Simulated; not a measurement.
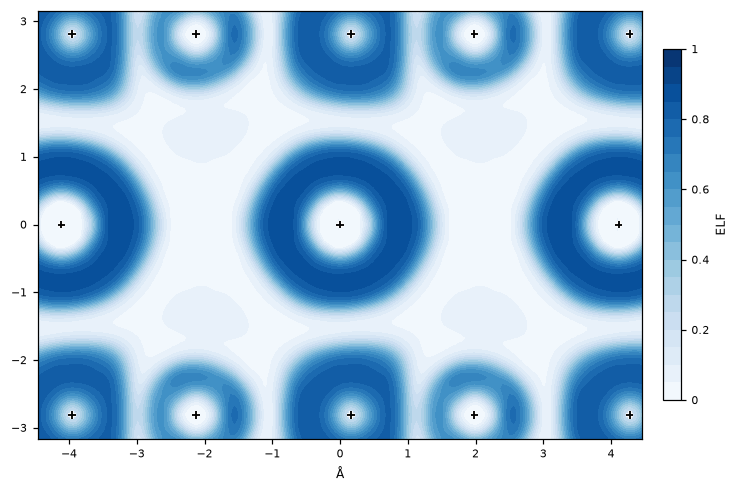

The electron localisation function on a plane through atoms (crosses mark nuclei in the plane).

Computed with DFT r2SCAN, scalar-relativistic, plane waves, PAW.

Candidates:
A. BaTiO$_{3}$, a = 3.97 Å, b = 3.97 Å, c = 4.11 Å, α = 90.00°, β = 90.00°, γ = 90.00°. Space group P4mm; computed without spin polarisation.
B. AlNi$_{3}$, a = 5.60 Å, b = 5.60 Å, c = 5.60 Å, α = 90.00°, β = 90.00°, γ = 90.00°. Space group Fm-3m; a cell that goes back to a database of computed crystals (as listed there, or changed since), not necessarily the ambient phase; started from the database_225 prototype, which need not be the ambient phase; the program warned that a starting moment wasn't kept; spin-polarised, but the moments vanished.

Question: Which candidate gave the map?

Answer: Candidate A: BaTiO$_{3}$ on the (110) plane of the conventional cell, which holds Ba, Ti and O. Ti–O (1.82 Å): the ELF peaks at about 0.80 in the valence shell of O, 0.5 Å from its nucleus, and is about 0.30 at the midpoint; no localised pair shows between them. Ba–O (2.81 Å): the ELF is about 0.10 at the midpoint (an ionic contact with no shared pair).

Time and hardware: of two timed runs behind this (r2SCAN cell relaxation; inputs of 4 to 5 atoms), the shorter took 2.6 min of wall time and the longer 3.2 min, on 1 to 2 threads of Intel Xeon Platinum 8259CL (Skylake/Cascade Lake). The hosts were shared, so the times are rough. The program was a development build.
